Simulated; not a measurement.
# GW calculation, with input and output: LiHF₂ (part 2 of 2)

The same run, continued: LiHF₂ (4 atoms in the cell); G0W0 on r2SCAN, plane waves, PAW, no spin polarisation; cutoff 500 eV, 6×6×4 k-mesh, fixed occupations. The structure derives from a Materials Project entry. The geometry comes from this level: r2scan-rvv10. It belongs to a series of runs on one base structure; here: bands and screening cutoff.

Output, continued:
```
    13    11     13.4155    -5.6180    -2.8932   -10.1944  0.8973    15.1104    15.0987  root
    14     8     -1.7999   -31.9442     4.8807   -24.6148  0.8368    -4.2864    -4.2486  root
    14     9     -1.7296   -32.1434     4.9524   -24.7496  0.8358    -4.2088    -4.1709  root
    14    10      8.9487    -6.9470    -2.8468   -11.4558  0.9023    10.6199    10.6108  root
    14    11     13.1781    -5.5799    -3.2289   -10.4174  0.8996    14.7969    14.7868  root
    15     8     -1.7295   -32.0533     4.9053   -24.7019  0.8366    -4.2135    -4.1757  root
    15     9     -1.5011   -32.4471     4.9531   -25.0938  0.8361    -3.9372    -3.9012  root
    15    10      9.5430    -6.3227    -2.8458   -10.8314  0.9022    11.2152    11.2059  root
    15    11     12.7332    -7.4818    -3.2248   -12.4455  0.8939    14.4844    14.4722  root
    16     8     -1.9627   -31.7046     4.8908   -24.3270  0.8364    -4.4892    -4.4495  root
    16     9     -1.4668   -32.5269     4.9578   -25.1766  0.8361    -3.8948    -3.8592  root
    16    10      9.2282    -7.0825    -2.8275   -11.6038  0.9011    10.9316    10.9220  root
    16    11     12.9225    -5.8655    -3.2327   -10.7158  0.8992    14.5503    14.5401  root
    17     8     -1.6527   -32.3207     4.9625   -24.9358  0.8357    -4.1121    -4.0750  root
    17     9     -1.5972   -32.1678     4.4002   -25.5157  0.8432    -3.8769    -3.8490  root
    17    10      8.6200    -7.1974    -2.8457   -11.6984  0.9026    10.2840    10.2752  root
    17    11     13.7851    -4.4730    -3.2503    -9.2567  0.9025    15.3278    15.3185  root
    18     8     -2.0958   -31.5571     4.7731   -24.3206  0.8377    -4.5974    -4.5591  root
    18     9     -1.6862   -32.1640     4.9137   -24.8164  0.8364    -4.1574    -4.1201  root
    18    10     10.5483    -7.0970    -2.8802   -11.7659  0.8982    12.3485    12.3371  root
    18    11     13.6995    -6.6953    -3.2610   -11.7046  0.8936    15.4607    15.4478  root
    19     8     -2.0082   -31.6985     4.8039   -24.4337  0.8375    -4.5073    -4.4691  root
    19     9     -1.6862   -32.1448     4.9325   -24.7705  0.8362    -4.1656    -4.1278  root
    19    10     10.7161    -6.7943    -2.8769   -11.4452  0.8986    12.5015    12.4901  root
    19    11     13.5642    -7.2886    -3.2685   -12.3497  0.8917    15.3705    15.3569  root
    20     8     -1.9912   -31.6172     4.5857   -24.6355  0.8403    -4.4216    -4.3872  root
    20     9     -1.7312   -32.1108     4.7382   -24.9915  0.8386    -4.1466    -4.1123  root
    20    10     10.1173    -7.5677    -2.8848   -12.2523  0.8980    11.9284    11.9171  root
    20    11     14.3345    -5.5265    -3.2792   -10.4715  0.8963    16.0120    16.0003  root
    21     8     -1.9243   -31.8028     4.8782   -24.4524  0.8366    -4.4354    -4.3965  root
    21     9     -1.6905   -32.0840     4.4412   -25.3623  0.8425    -4.0001    -3.9709  root
    21    10      9.9651    -7.6520    -2.8865   -12.3353  0.8982    11.7731    11.7619  root
    21    11     14.8313    -5.1348    -3.3031   -10.0830  0.8966    16.4882    16.4764  root
    22     8     -2.2275   -31.2883     4.6362   -24.1870  0.8394    -4.7301    -4.6925  root
    22     9     -1.8110   -31.9771     4.8603   -24.6710  0.8370    -4.2943    -4.2567  root
    22    10     12.5739    -6.0593    -2.9880   -10.8154  0.8978    14.3543    14.3420  root
    22    11     14.2941    -7.0171    -3.2584   -12.1138  0.8900    16.1471    16.1323  root
    23     8     -2.1779   -31.4045     4.8433   -24.0507  0.8367    -4.7292    -4.6883  root
    23     9     -1.8854   -31.8495     4.5819   -24.8979  0.8405    -4.2882    -4.2550  root
    23    10     11.9339    -6.4187    -3.0749   -11.2788  0.8986    13.7310    13.7190  root
    23    11     14.0195    -6.1426    -3.0792   -10.9816  0.8941    15.7925    15.7794  root
    24     8     -2.2217   -31.3948     4.9149   -23.9382  0.8356    -4.8060    -4.7633  root
    24     9     -1.7692   -31.9725     4.4243   -25.2553  0.8427    -4.0916    -4.0621  root
    24    10     11.7246    -7.2906    -3.0773   -12.2401  0.8960    13.6100    13.5968  root
    24    11     14.1586    -4.8082    -3.0663    -9.4772  0.8995    15.7720    15.7613  root
    25     8     -2.1979   -31.2893     4.5876   -24.2550  0.8401    -4.6812    -4.6446  root
    25     9     -1.7860   -32.0221     4.7636   -24.8523  0.8383    -4.2277    -4.1922  root
    25    10     12.3289    -7.6456    -3.0318   -12.6170  0.8926    14.2836    14.2685  root
    25    11     14.2124    -4.9042    -3.2025    -9.7348  0.8997    15.8513    15.8405  root
    26     8     -2.0718   -31.5240     4.7873   -24.2538  0.8376    -4.5938    -4.5547  root
    26     9     -1.8122   -31.9577     4.5735   -25.0358  0.8407    -4.1930    -4.1607  root
    26    10     12.0781    -7.6785    -3.0588   -12.6696  0.8934    14.0249    14.0103  root
    26    11     14.1761    -4.6544    -3.1321    -9.3810  0.9005    15.7810    15.7706  root
    27     8     -2.3787   -31.1768     4.8646   -23.7556  0.8361    -4.9785    -4.9352  root
    27     9     -1.7932   -31.9502     4.4558   -25.1865  0.8423    -4.1313    -4.1011  root
    27    10     11.6926    -7.0302    -3.0792   -11.9515  0.8970    13.5472    13.5346  root
    27    11     14.1235    -5.1273    -3.0587    -9.8248  0.8981    15.7735    15.7623  root
    29     8     -2.3775   -31.0129     4.5569   -23.9845  0.8404    -4.8867    -4.8490  root
    29     9     -1.7632   -32.0540     4.8550   -24.7650  0.8371    -4.2342    -4.1971  root
    29    10     12.6294    -6.5972    -2.9721   -11.4009  0.8955    14.4745    14.4610  root
    29    11     14.4037    -6.4348    -3.3375   -11.5368  0.8927    16.1814    16.1681  root
    30     8     -1.9428   -31.8274     4.9407   -24.3940  0.8357    -4.4758    -4.4356  root
    30     9     -1.6464   -32.1149     4.3823   -25.4779  0.8434    -3.9289    -3.9010  root
    30    10      9.9108    -7.6752    -2.8873   -12.3578  0.8983    11.7171    11.7060  root
    30    11     15.2638    -4.9993    -3.3137    -9.9716  0.8963    16.9348    16.9224  root
    31     8     -2.1376   -31.4669     4.6076   -24.4425  0.8398    -4.5899    -4.5543  root
    31     9     -1.7069   -32.1495     4.8769   -24.8487  0.8369    -4.1675    -4.1308  root
    31    10     10.3292    -7.3846    -2.8827   -12.0658  0.8980    12.1391    12.1277  root
    31    11     13.9526    -6.0573    -3.2636   -11.0225  0.8953    15.6664    15.6543  root
    32     8     -1.9699   -31.7661     4.8083   -24.5027  0.8375    -4.4629    -4.4250  root
    32     9     -1.6912   -32.1261     4.9404   -24.7392  0.8361    -4.1756    -4.1377  root
    32    10     10.7775    -6.6566    -2.8752   -11.2980  0.8988    12.5549    12.5436  root
    32    11     13.5266    -7.5446    -3.2732   -12.6297  0.8908    15.3525    15.3385  root
    33     8     -2.1228   -31.4818     4.6754   -24.3480  0.8391    -4.6186    -4.5812  root
    33     9     -1.6497   -32.2626     4.9548   -24.8768  0.8359    -4.1180    -4.0806  root
    33    10     11.0359    -6.2570    -2.9398   -10.9257  0.9002    12.7756    12.7647  root
    33    11     13.7993    -7.3598    -3.2367   -12.4298  0.8902    15.6470    15.6325  root
    34     8     -2.3371   -31.0938     4.4081   -24.2764  0.8424    -4.7807    -4.7464  root
    34     9     -1.5393   -32.4293     4.9581   -25.0596  0.8360    -3.9873    -3.9509  root
    34    10     11.2606    -7.5251    -2.8921   -12.2867  0.8951    13.1433    13.1301  root
    34    11     13.7526    -5.9318    -3.2953   -10.8992  0.8966    15.4362    15.4248  root
    35     8     -1.7425   -31.9694     4.3831   -25.3075  0.8433    -4.0502    -4.0213  root
    35     9     -1.7258   -32.1934     4.9581   -24.7941  0.8357    -4.2048    -4.1669  root
    35    10     10.4968    -7.6310    -2.9371   -12.3964  0.8972    12.3370    12.3251  root
    35    11     14.6030    -4.3561    -3.2313    -9.1388  0.9004    16.1645    16.1544  root
    36     8     -1.9755   -31.8596     4.9569   -24.4272  0.8353    -4.4908    -4.4509  root
    36     9     -1.9190   -31.7421     4.3555   -25.0878  0.8435    -4.2473    -4.2178  root
    36    10     10.3564    -6.7800    -2.9627   -11.4824  0.9004    12.1066    12.0960  root
    36    11     14.4029    -5.8906    -3.2006   -10.8100  0.8943    16.1344    16.1216  root
    37     8     -2.2263   -31.2900     4.6362   -24.1887  0.8395    -4.7290    -4.6913  root
    37     9     -1.8111   -31.9774     4.8605   -24.6714  0.8370    -4.2941    -4.2565  root
    37    10     12.5718    -6.0537    -2.9883   -10.8094  0.8979    14.3515    14.3392  root
    37    11     14.2961    -7.0236    -3.2582   -12.1209  0.8899    16.1499    16.1351  root
    38     8     -2.1958   -31.2929     4.5886   -24.2579  0.8401    -4.6788    -4.6422  root
    38     9     -1.7858   -32.0224     4.7627   -24.8539  0.8383    -4.2270    -4.1915  root
    38    10     12.3310    -7.6473    -3.0320   -12.6195  0.8926    14.2862    14.2711  root
    38    11     14.2057    -4.9003    -3.2028    -9.7303  0.8998    15.8436    15.8329  root
    39     8     -2.2217   -31.3944     4.9149   -23.9380  0.8356    -4.8059    -4.7632  root
    39     9     -1.7698   -31.9714     4.4246   -25.2537  0.8427    -4.0924    -4.0629  root
    39    10     11.7264    -7.2944    -3.0771   -12.2442  0.8959    13.6124    13.5992  root
    39    11     14.1566    -4.8101    -3.0663    -9.4791  0.8995    15.7700    15.7594  root
    40     8     -2.1781   -31.4045     4.8431   -24.0514  0.8367    -4.7290    -4.6881  root
    40     9     -1.8857   -31.8488     4.5831   -24.8955  0.8405    -4.2891    -4.2558  root
    40    10     11.9329    -6.4188    -3.0745   -11.2783  0.8986    13.7299    13.7179  root
    40    11     14.0225    -6.1481    -3.0792   -10.9879  0.8941    15.7963    15.7832  root
    41     8     -2.6347   -30.8298     4.9086   -23.2802  0.8352    -5.3236    -5.2756  root
    41     9     -1.8626   -31.8588     4.5287   -24.9811  0.8413    -4.2437    -4.2116  root
    41    10     13.7567    -7.6111    -3.3401   -13.0091  0.8901    15.8325    15.8146  root
    41    11     14.1103    -5.5908    -2.9775   -10.2564  0.8960    15.8105    15.7984  root
    42     8     -2.5031   -30.8594     4.8789   -23.3706  0.8358    -5.1591    -5.1129  root
    42     9     -1.8713   -31.8462     4.5186   -24.9802  0.8414    -4.2506    -4.2186  root
    42    10     13.7447    -7.5583    -3.3130   -12.9134  0.8902    15.8045    15.7868  root
    42    11     14.1698    -5.5505    -3.0163   -10.2641  0.8961    15.8794    15.8671  root
    43     8     -2.4499   -30.9223     4.8961   -23.4199  0.8356    -5.1022    -5.0561  root
    43     9     -1.8804   -31.8341     4.5075   -24.9813  0.8415    -4.2575    -4.2256  root
    43    10     13.7348    -7.5266    -3.2932   -12.8514  0.8903    15.7839    15.7664  root
    43    11     14.3026    -5.2529    -3.1455   -10.1226  0.8977    16.0392    16.0267  root
    44     8     -2.4135   -30.9246     4.3621   -24.1454  0.8430    -4.8650    -4.8306  root
    44     9     -1.5870   -32.3658     4.9583   -24.9842  0.8359    -4.0473    -4.0103  root
    44    10     13.3003    -5.8857    -2.8947   -10.5004  0.8966    15.0324    15.0203  root
    44    11     13.9382    -6.5265    -3.2831   -11.7360  0.8934    15.8809    15.8646  root
    45     8     -1.9982   -31.6332     4.4431   -24.8372  0.8423    -4.3831    -4.3512  root
    45     9     -1.7482   -32.1442     4.9560   -24.7383  0.8357    -4.2364    -4.1981  root
    45    10     12.1825    -5.9823    -3.2211   -10.9391  0.9003    13.9293    13.9181  root
    45    11     13.3691    -6.1583    -2.8873   -10.7978  0.8951    15.1340    15.1212  root
    46     8     -2.0744   -31.7709     4.9620   -24.3246  0.8350    -4.5991    -4.5587  root
    46     9     -1.8726   -31.7819     4.3320   -25.1650  0.8439    -4.1863    -4.1575  root
    46    10     11.4682    -5.9294    -3.1916   -10.8244  0.9021    13.1820    13.1717  root
    46    11     13.4147    -5.6222    -2.8932   -10.1989  0.8972    15.1099    15.0982  root
```

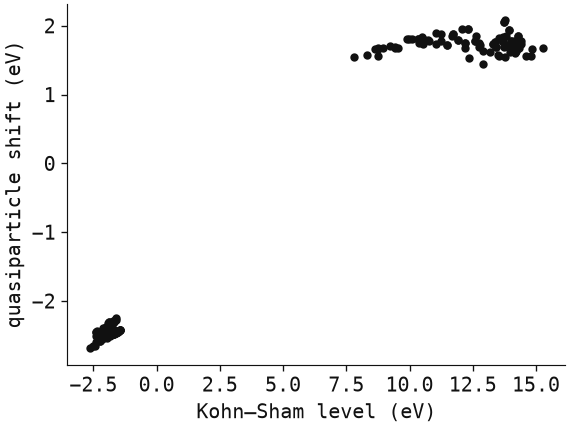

*Quasiparticle corrections (linearised) against the Kohn–Sham levels, for the bands and k-points computed.*

On this mesh the gap goes from 9.23 to 13.16 eV.

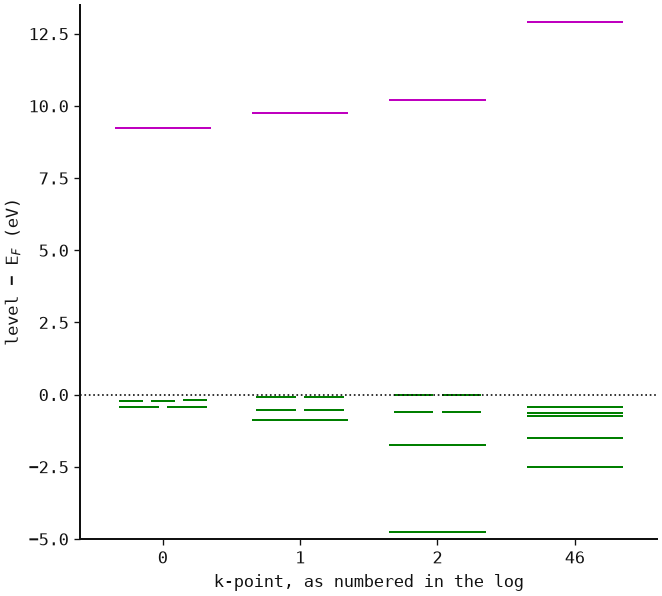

*Kohn–Sham levels near the Fermi level (dotted) at the few k-points that the log prints; levels within 0.02 eV of each other stand side by side.*

Among these points the highest filled and lowest empty levels are 9.23 eV apart, which is the gap on the mesh.

This output came from the following input.

Input:
```yaml
crystal:
  lattice:
    - [2.5291182365, -1.4676188111, -0.2569609561]
    - [2.5291182365, 1.4676188111, -0.2569609561]
    - [-2.927197469, 0.0, 4.6845778531]
  atoms:
    - { symbol: Li, position: [0.0, 0.0, 0.0] }
    - { symbol: H, position: [0.0, 0.0, 0.5] }
    - { symbol: F, position: [0.1734003524, 0.1734003524, 0.7597943795] }
    - { symbol: F, position: [0.8265996476, 0.8265996476, 0.2402056205] }
kpoints:
  mp_grid: { grid: [6, 6, 4] }
hamiltonian:
  xc: r2scan
scf:
  occupations: { method: fixed }
gw:
  n_empty_bands: 122
  ecut_chi: 140
  qp_bands: [v2, c2]
  qp_kpoints: band_edges
  screening: { model: contour_deformation }
```

Run as:
```bash
dft run input.yaml --threads 2 --pin off --max-ram 3686MiB --backend cpu --events-out ev --progress --plain --runs-dir out
```

Key numbers:

| quantity | value |
| --- | --- |
| outcome | converged |
| space group (tolerance 0.01 Å) | R-3m (166) |
| electrons treated | 18 |
| free energy | −1844.6249 eV |
| Fermi energy | −1.433 eV |
| gap on the k-point mesh | 9.23 eV |
| quasiparticle gap on the mesh | 13.16 eV |
| hardware | 2 threads of Arm Neoverse N1, 54 GiB of memory available, shared host |
| wall time | 5.8 min (CPU time 11 min) |
| peak memory | 0.61 GiB |

Notes:

The GW levels are not extrapolated in basis or mesh.
